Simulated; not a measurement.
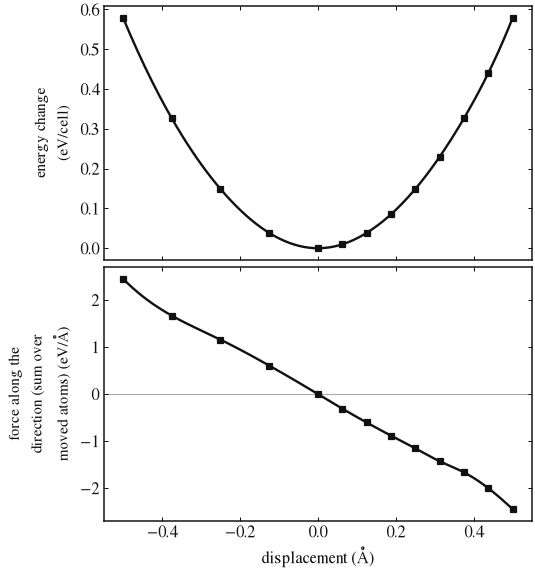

The picture above shows the energy change and force along the direction (sum over moved atoms) against displacement for NbRu, space group P4/mmm (No. 123).

Starting cell:
```
CELL_PARAMETERS angstrom
3.00000 0.00000 0.00000
0.00000 3.00000 0.00000
0.00000 0.00000 3.38000
ATOMIC_POSITIONS crystal
Nb 0.00000 0.00000 0.00000
Ru 0.50000 0.50000 0.50000
```

Computed with an electronic-structure code: all atoms of one element of a crystal moved along a line, all else fixed, by plane-wave density functional theory with PAW datasets, free energies less that of the undisturbed cell; scalar-relativistic. Level: PBEsol, no spin polarisation.

| setting | value |
| --- | --- |
| wave cutoff | 420 eV |
| k mesh | 16×16×14 |
| occupations | Gaussian |
| smearing width | 0.15 eV |
| k shift | (0, 0, 0) (mesh steps) |
| start | as given |
| moved element | Ru |
| direction | (1, 0, 0) (Cartesian unit vector) |

The points at displacement −0.375, −0.125, 0.25 and 0.5 follow from computed ones by symmetry.

Does the undistorted structure sit at the bottom of the curve?

Answer. Yes: the energy rises on both sides of the starting structure, which is therefore a minimum along this path.

Read off the course of the force along the direction (sum over moved atoms).

Answer. It falls from 2.45 eV/Å at displacement −0.5000 Å to −2.45 eV/Å at 0.5000 Å, and changes sign near 0.00 Å.

What does the calculation give for the harmonic force constant k (E = k x²/2 near the start)?

Answer. 4.93 eV/Å².

Limits of the calculation: reference crystal is not relaxed.

Timing: 9 of the runs behind this (PBEsol single point; inputs of 2 atoms) took 11 to 34 s of wall time each (median 24 s), on one thread of Arm Neoverse V2. Launch command: `dft run input.yaml --threads 1 --pin off --max-ram 2560MiB --backend cpu --events-out ev --progress --plain --runs-dir out`. The hosts were shared with other jobs. The program was a development build.
